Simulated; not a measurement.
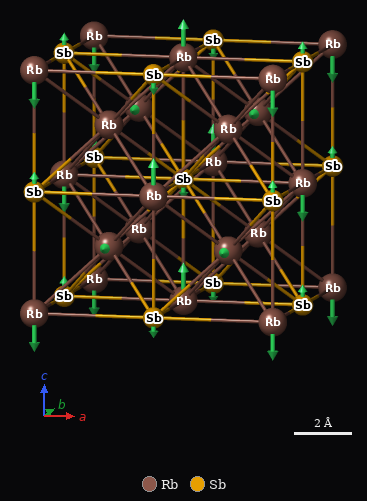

The lowest mode of a crystal of Rb3Sb, space group Fm-3m (No. 225), at the zone centre of a doubled cell. The green arrows give the relative displacements of the atoms. A ball-and-stick model of the conventional cell (2 times the calculation's cell), seen slightly off an axis. Lengths and directions refer to the drawn axes.

Method: DFT PBEsol, scalar-relativistic, plane waves, PAW. Settings: plane-wave cutoff 420 eV; k-point mesh 6 × 6 × 4; occupations gaussian; smearing width 0.05 eV; no spin polarisation.

Frequencies are those without the non-analytic (LO–TO) term.

### Is the structure stable against all modes at this point?

No. This is a doubly degenerate mode (one member of the set is drawn) at 19i cm⁻¹, the lowest level (the three translations aside). Atoms of one kind move against one another, with no net shift of any sublattice; the kinetic energy is shared as Rb 84 %, Sb 16 %. It changes sign from one half of the doubled cell to the other: it belongs to the zone boundary, q = (0, 1/2, 1/2) in the reciprocal vectors of the undoubled cell. The frequency is imaginary, so the structure is unstable against this distortion. Freezing in the drawn pattern lowers the space group from Fm-3m to Cmcm (No. 63).

Time and hardware: the PBEsol phonon run behind this took 2.4 min (wall time) on 2 threads of Arm Neoverse V1, with a peak memory of 1.1 GiB. Command: `dft run input.yaml --threads 2 --pin off --max-ram 5120MiB --backend cpu --events-out ev --progress --plain --runs-dir out`. The host was shared, and the program was a development build.
